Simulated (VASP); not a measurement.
System: Al₂O₃.

```
Al O
1.0
     0.00000    0.00000    9.33675
    -1.45465   -2.50511    0.00000
     4.31400   -2.47627    0.00000
Al O
4 6
Direct
  0.85001 0.50000 0.50000
  0.85001 0.00000 0.00000
  0.14999 0.50000 0.50000
  0.14999 0.00000 0.00000
  0.77768 0.50000 0.83333
  0.77768 0.00000 0.33333
  0.00000 0.50000 0.16667
  0.00000 0.00000 0.66667
  0.22232 0.50000 0.83333
  0.22232 0.00000 0.33333
```

Space group Pm; a structure from a database of computed crystals, not necessarily the ambient phase; changed on purpose from its base cell (strain = 0.01).

Computed with VASP 6.6.1, Kohn-Sham DFT of a periodic cell, PBE, VASP PAW PBE potentials, recommended.

What can the converged valence pseudo-density and electron localisation function tell about the bonding?

Answer. Al–O (1.79 Å): the density is about 0.75 e/Å³ at the midpoint; the ELF peaks at about 0.85 in the valence shell of O, 0.7 Å from its nucleus, and is about 0.80 at the midpoint.

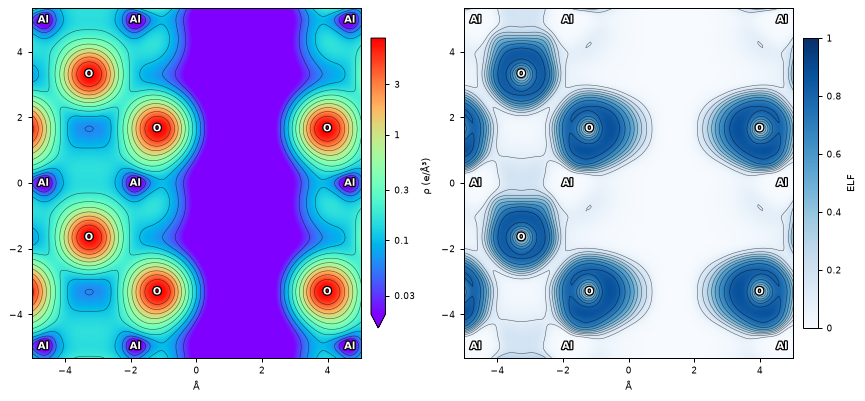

Computed valence pseudo-density and electron localisation function on the (010) plane of the standardised cell, in this order. 

In a PAW calculation such maps are meaningful between the atoms, not at the nuclei.

Time and hardware: the PBE single point behind this (5 atoms in its input) took 36 s (wall time) on one MPI rank of Intel Xeon 6975P-C (Granite Rapids). Launch command: `mpirun -np 1 vasp_std > vasp.out`. The host was shared with other jobs.
